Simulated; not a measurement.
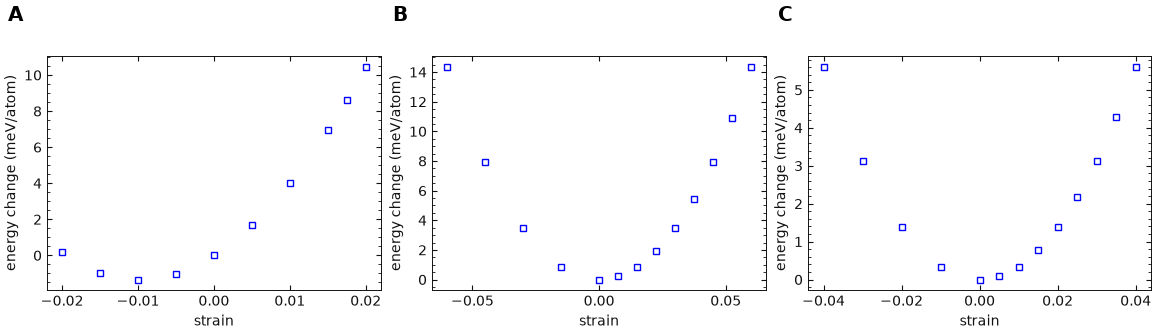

Each panel shows the energy change against strain for one of these solids: AlRu, Pm-3m (No. 221), 13.4 Å³/atom, strain pattern [0, 0, 1, 0, 0, 0]; Pd, Fm-3m (No. 225), 14.7 Å³/atom, strain pattern [0, 0, 0, 0, 1, 0]; Pt, Fm-3m (No. 225), 15.0 Å³/atom, strain pattern [0, 0, 0, 1, 0, 0].

Calculation: homogeneous strain of a crystal along one Voigt pattern with engineering shear, fractional coordinates fixed, by plane-wave density functional theory with PAW datasets, free energies less that of the undisturbed cell, pressure positive in compression; scalar-relativistic. Level: PBEsol, no spin polarisation.

Match the panels to the solids.

Answer. A is AlRu (energy change from −1.34 meV/atom to 10.46 meV/atom); B is Pt (energy change from 0.00 meV/atom to 14.36 meV/atom); C is Pd (energy change from 0.00 meV/atom to 5.61 meV/atom).

For AlRu, limits of the calculation: reference crystal is not relaxed.

For Pd, limits of the calculation: reference crystal is not relaxed.

For Pt, limits of the calculation: reference crystal is not relaxed.

Cost: 27 of the runs behind this (PBEsol single point) needed 2.8 to 19 s of wall time each (median 8.8 s), on one thread of various Arm Neoverse and Intel Xeon processors. Launch command: `dft run input.yaml --threads 1 --pin off --max-ram 2560MiB --backend cpu --events-out ev --progress --plain --runs-dir out`. The hosts were shared, and the program was a development build.
